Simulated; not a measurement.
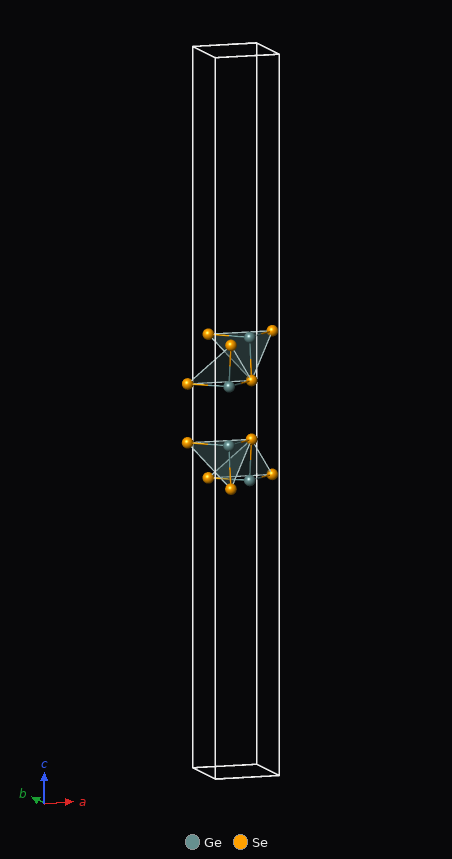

Structure drawing (polyhedral), viewed from the side at a slight tilt. The wireframe shows the simulation cell. A few atoms beyond the faces are included.

GeSe, a = 3.96 Å, b = 4.23 Å, c = 43.00 Å, α = 90.00°, β = 90.00°, γ = 90.00°.

Run with DFT PBE+D3(BJ), scalar-relativistic, plane waves, PAW and these settings: a cutoff energy of 420 eV, 8×6×1 k-mesh, Gaussian smearing of 0.02 eV, no spin polarisation.

Is it conducting or gapped at this level?

A semiconductor at this level, with a gap of 0.88 eV, indirect; the smallest direct gap is 0.92 eV.

The cell started as a structure based on an entry of the Crystallography Open Database, from which, or from its relaxed cell, a slab was cut. The atoms were relaxed in a fixed cell with DFT PBE+D3(BJ), scalar-relativistic, plane waves, PAW.

The PBE+D3(BJ) relaxation behind this (8 atoms in its input) took 88 s of wall time on 4 threads of Intel Xeon 6975P-C (Granite Rapids), with a peak memory of 2.5 GiB. The host was shared, and the program was a development build.
